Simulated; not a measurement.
MgS

```yaml
crystal:
  lattice:
    - [4.03462, 0.00000, 0.00000]
    - [-2.01731, 3.49409, 0.00000]
    - [0.00000, 0.00000, 6.43229]
  atoms:
    - { symbol: S, position: [0.66667, 0.33333, 0.87924] }
    - { symbol: S, position: [0.33333, 0.66667, 0.37924] }
    - { symbol: Mg, position: [0.33333, 0.66667, 0.99575] }
    - { symbol: Mg, position: [0.66667, 0.33333, 0.49575] }
```

Space group P6₃mc; a cell that goes back to a database of computed crystals (as listed there, or changed since), not necessarily the ambient phase.

Method: Kohn-Sham DFT of a periodic cell, HSE06 form with a typed share of exact exchange, built-in PAW.

Core electrons are frozen (PAW), and the valence fields are smoothed inside the atomic spheres.

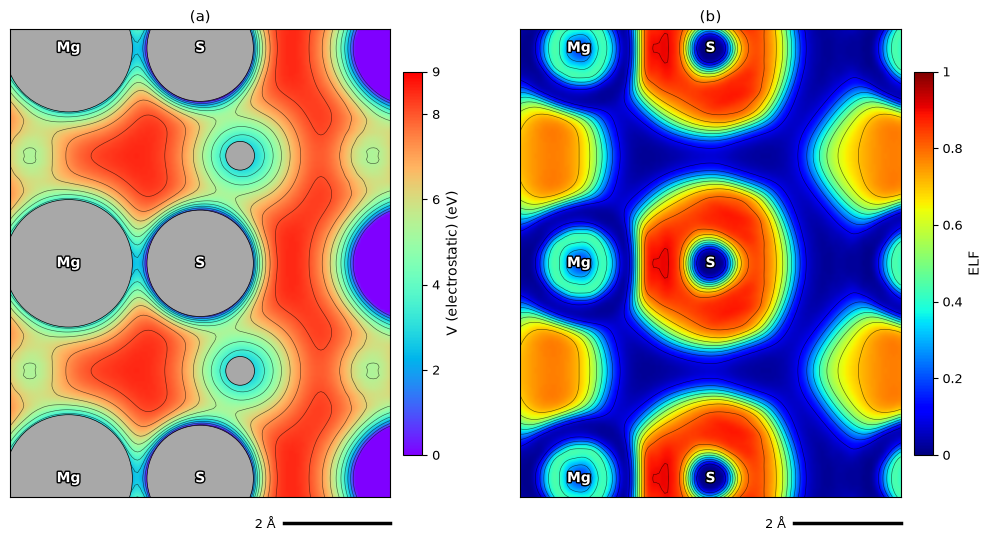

Figure 1. (a) electrostatic potential energy of an electron; (b) electron localisation function on the (11̄0) plane of the conventional cell. Grey discs cover the atomic cores in the potential map.

What does the map show?

Answer. The plane passes through S and Mg nuclei. Mg–S (2.47 Å): the ELF peaks at about 0.90 in the valence shell of S, 0.9 Å from its nucleus, and falls to about 0.05 next to Mg; a largely ionic contact. Outside the cores the potential energy rises away from the atoms and is highest about 2.2 Å from the nearest atoms; its zero is arbitrary.

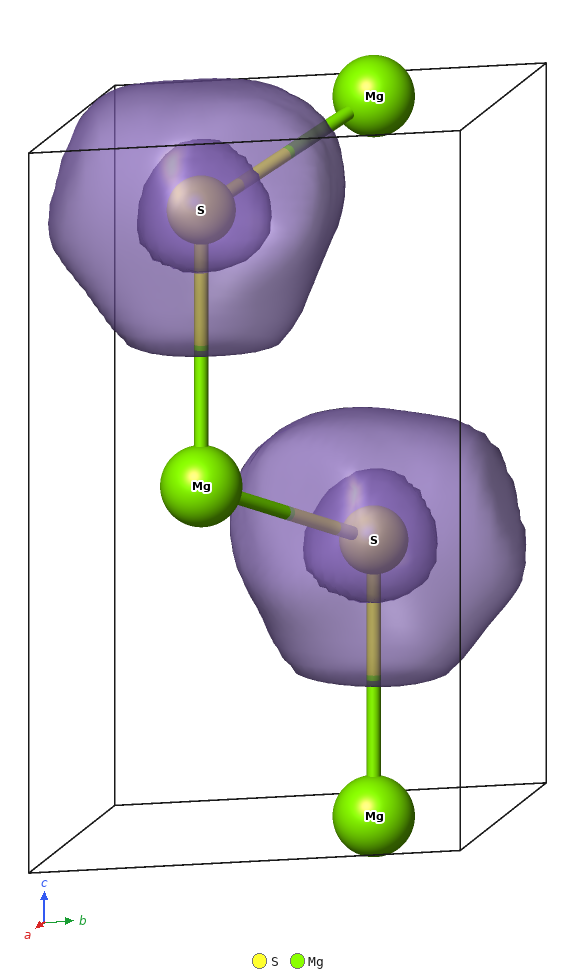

Figure 2. Isosurface of the ELF at 0.75 (purple), seen slightly off an axis. Core shells and regions of very low density are left out. Sticks mark near contacts.

Where are the electrons localised?

Answer. At this value the surface marks out two regions wrapped around S (the valence shell of each), counted in one cell of 4 atoms. Any copies at cell faces, edges or corners count once. Along the contacts the grid gives the following. Mg–S (2.45 Å): the ELF peaks at about 0.90 in the valence shell of S, 0.9 Å from its nucleus, and falls to about 0.05 next to Mg (an ionic contact with no shared pair).

Does the calculation make it a metal, or give it a gap?

Answer. It is gapped, with a Kohn–Sham gap of 3.9 eV on the k-point mesh (the band edges may lie off the mesh, which would make the gap smaller).

Cost: a run of the calculation behind this (4 atoms in its input) needed 4.1 s (wall time) on 2 threads of AMD EPYC 9R45 (Zen 5), with a peak memory of 0.8 GiB. Launch command: `dft run input.yaml --threads 2 --pin off --max-ram 5632MiB --backend cpu --events-out ev --progress --plain --runs-dir out`. The host was shared, and the program was a development build.
